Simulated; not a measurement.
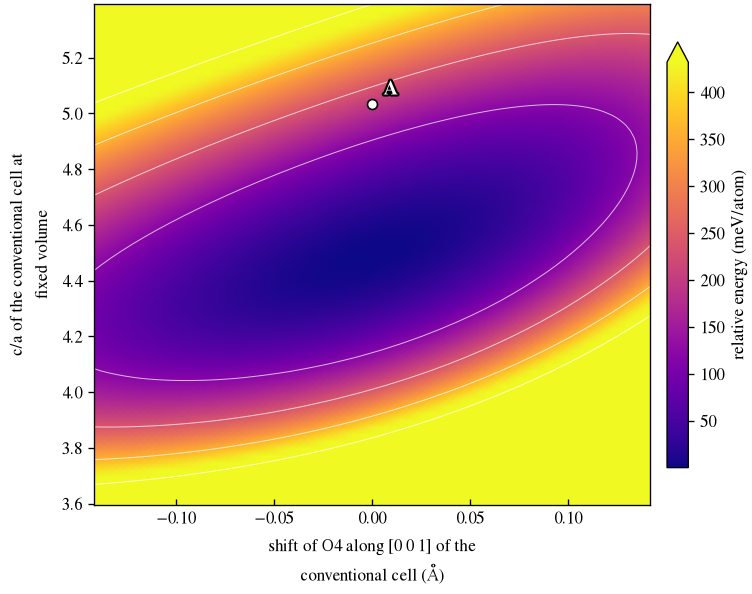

LiCNO (R3m, No. 160; 4 atoms in the cell). The energy is mapped over a free internal coordinate and the cell. The first coordinate is: shift of O4 along [0 0 1] of the conventional cell, Cartesian (0 0 −1), its symmetry partners moved as symmetry demands (measured in the relaxed cell); the second: c/a of the conventional cell at fixed volume. Nothing is relaxed (all other coordinates fixed). Grid: 11 × 11 points. Points are written as (first, second). Energies: meV/atom, counted from the lowest grid point. Computed with an electronic-structure code, DFT LDA, scalar-relativistic, plane waves, PAW. Settings: cutoff 520 eV, k-mesh 9×9×9, gaussian smearing 0.05 eV, no spin polarisation.

In the figure: a smooth colour map with a few white contour lines, one colour for all values above the top of the scale, the point A. Between grid points the surface is interpolated.

Q: Which way does the force act at A, and how strong is it?

A: A, at (0.000 Å, 5.032), is not a stationary point. The computed force is 1500 meV/atom for each Å towards larger values of the first coordinate and 660 meV/atom for each unit towards smaller values of the second coordinate.

The run behind this (4 atoms in its input) took 5.8 min of wall time on one thread of Intel Xeon 6975P-C (Granite Rapids). The command was `dft run input.yaml --threads 1 --pin off --max-ram 2048MiB --backend cpu --events-out ev --progress --plain --runs-dir out`. The host was shared, so the time is rough. The program was a development build.
